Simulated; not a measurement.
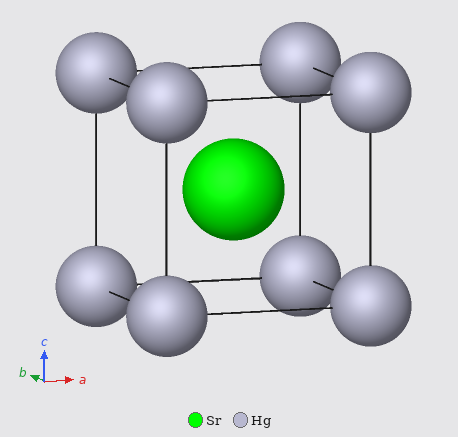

The structure above is drawn in spheres-only style and viewed slightly off an axis. The conventional unit cell is outlined; an atom on or near a face, edge or corner is repeated at each equivalent position.

- The solid is SrHg.
- Space group: Pm-3m (No. 221). Lattice: primitive cubic.
- Among the common structure types it is caesium chloride (CsCl, B2) type.
- Atoms per cell: 2 (1 Sr, 1 Hg).
- The neighbours of Sr are eight Hg in a cubic arrangement. The Hg atoms are each bonded to eight Sr in a cubic arrangement.

Origin of the cell: a structure as deposited in the Crystallography Open Database. Earlier steps of the study may have refined or changed the cell and positions. A calculation with the program used it as input.

Cost: the PBE single point behind this (2 atoms in its input) took 0.65 s on 2 threads (processor not recorded). The program was a development build.
